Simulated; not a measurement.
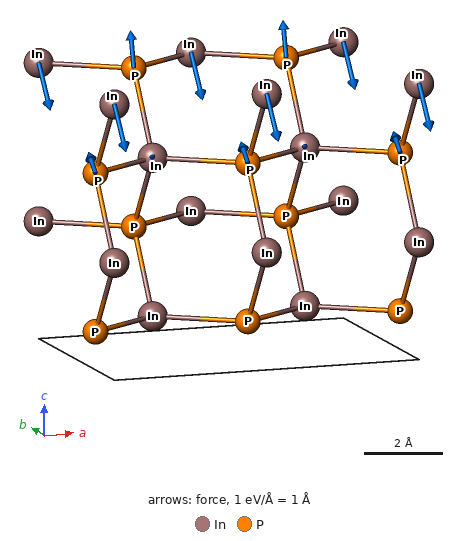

Starting geometry of a slab of composition InP (cut from the F-43m phase) with the computed forces as blue arrows. A ball-and-stick model of the 2 × 1 repeat of the cell, outlined in the plane, without the vacuum, seen slightly off an axis.

Case: clean slab, lower half held. The slab is the (1 1 0) face of InP. 4 atoms are held fixed.

Method: DFT PBEsol, scalar-relativistic, plane waves, PAW.

Input file:
```yaml
crystal:
  lattice:
    - [4.1565024029, 0.0, 0.0]
    - [0.0, 5.8781820702, 0.0]
    - [0.0, 0.0, 23.2347536043]
  atoms:
    - { symbol: In, position: [0.5, 0.5, 0.365831295] }
    - { symbol: P, position: [0.0, 0.25, 0.365831295] }
    - { symbol: In, position: [0.0, 0.0, 0.4552770983] }
    - { symbol: P, position: [0.5, 0.75, 0.4552770983] }
    - { symbol: In, position: [0.5, 0.5, 0.5447229017] }
    - { symbol: P, position: [0.0, 0.25, 0.5447229017] }
    - { symbol: In, position: [0.0, 0.0, 0.634168705] }
    - { symbol: P, position: [0.5, 0.75, 0.634168705] }
basis:
  ecutwfc: 420
kpoints:
  mp_grid: { grid: [7, 5, 1] }
hamiltonian:
  xc: pbesol
scf:
  occupations: { method: gaussian, width: 0.05 }
output:
  forces: true
  eigenvalues: true
  write_density: true
  write_potential: true
  elf: true
  volumetric_format: npy
relax:
  adjacent_minimum: "off"
  f_tol: 0.03
  max_steps: 70
  constraints: [{ sites: [0, 1, 2, 3] }]
efield:
  axis: 3
  dipole_correction: true
  ramp_width: 0.04
```

Command:
```bash
dft run input.yaml --threads 2 --pin off --max-ram 5120MiB --backend cpu --events-out ev --progress --plain --runs-dir out
```

> Is this structure relaxed? If not, where do the atoms go?

It isn't relaxed: the largest force vector, on In7, is 1.42 eV/Å. The final displacements follow the starting forces only in part (cosine between the two patterns 0.84). The energy falls by 0.522 eV per cell of the calculation in 4 geometry steps. Largest force component left free by the constraints: 1.1 eV/Å at the start, 0.016 eV/Å at the end. In7 moves most: 0.56 Å at 42° to the normal (−c side). Largest moves by element: In 0.56 Å, P 0.27 Å. The cell doesn't change. Among the contacts that change: P4–In5 2.545 → 2.611 Å, P6–In7 2.545 → 2.499 Å, In7–P8 2.545 → 2.507 Å, In3–P6 2.545 → 2.573 Å. Among the angles between lasting bonds that change: In5–P8–In7 109.5° → 92.0°, In3–P6–In7 109.5° → 95.6°, P6–In7–P8 109.5° → 122.8°.

A run of the PBEsol relaxation behind this (8 atoms in its input) took 31 s of wall time on 2 threads of AMD EPYC 9R45 (Zen 5), with a peak memory of 0.89 GiB. The host was shared, and the program was a development build.
